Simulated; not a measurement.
A structure file:

```cif
data_structure
_symmetry_space_group_name_H-M 'P 1'
_symmetry_Int_Tables_number 1
_cell_length_a 2.9428
_cell_length_b 3.2803
_cell_length_c 4.6774
_cell_angle_alpha 90.000
_cell_angle_beta 90.000
_cell_angle_gamma 90.000
_cell_volume 45.15
loop_
_atom_site_label
_atom_site_type_symbol
_atom_site_fract_x
_atom_site_fract_y
_atom_site_fract_z
_atom_site_occupancy
Si1 Si 0.00000 0.00000 0.15686 1
Si2 Si 0.50000 0.50000 0.84314 1
Ni1 Ni 0.00000 0.00000 0.65750 1
Ni2 Ni 0.50000 0.50000 0.34250 1
```

> Summarise the structure in words.

The compound is SiNi. Space group Pmmn (No. 59), lattice primitive orthorhombic. Counting shared atoms by their share gives 2 Si, 2 Ni, or 4 atoms. Si is linked to six Ni at 2.34 to 2.37 Å. Ni is linked to six Si at 2.34 to 2.37 Å. Some metal-metal contacts may not be counted. The bonds build a three-dimensional framework.

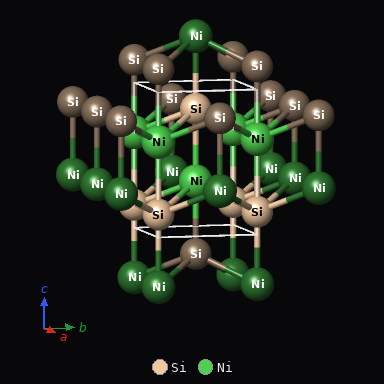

This ball-and-stick model is shown slightly off an axis. The wireframe shows the conventional unit cell. Atoms just outside the outline that bond to atoms inside are added, in fainter colours. Colours: silicon light orange, nickel green.

The cell started as a structure listed in the Materials Project. Earlier steps of the study may have refined or changed the cell and positions. It was set up as input for a calculation with the program.

Time and hardware: the run behind this (4 atoms in its input) was stopped at its time limit after 51 min of wall time on 4 threads of AMD EPYC 7R43 (Zen 3), with a peak memory of 2.4 GiB. The command was `dft run input.yaml --threads 4 --pin off --max-ram 6144MiB --backend cpu --events-out ev --progress --plain --runs-dir out`. The host was shared with other jobs. The program was a development build.
